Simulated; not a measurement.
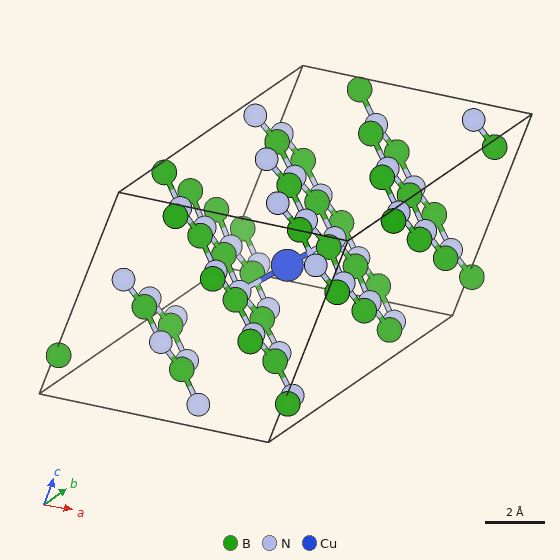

Ball-and-stick drawing of the structure, looking from a general direction. Thin lines show the supercell, with boundary atoms drawn in all their periodic places. The host is BN, in a cell of 64 sites, and the cell carries a charge of +1.

Identify the point defect.

Answer. An interstitial copper atom. It is bonded to two N in a linear arrangement at about 1.9 Å.

The calculation: DFT PBE+D3(BJ), scalar-relativistic, plane waves, PAW, with a 420 eV plane-wave basis, a 1×1×1 grid in reciprocal space, Gaussian smearing of 0.01 eV, collinear spins.

Does the defect carry a magnetic moment?

Answer. No net moment.

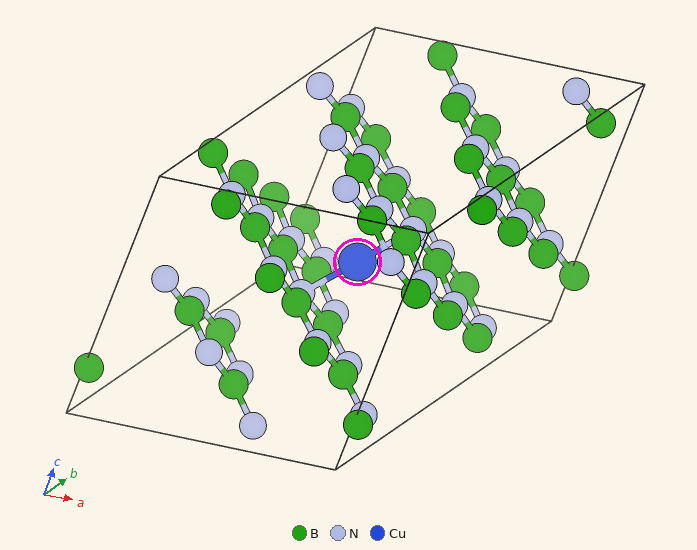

The same cell with a ring at the defect's site.

The atoms were relaxed in the host's cell with DFT PBE+D3(BJ), scalar-relativistic, plane waves, PAW.

Run time: the PBE+D3(BJ) relaxation behind this (65 atoms in its input) took 7.3 s (wall time) on 4 threads of Intel Xeon 6975P-C (Granite Rapids), with a peak memory of 1 GiB. The machine was shared, and the program was a development build.
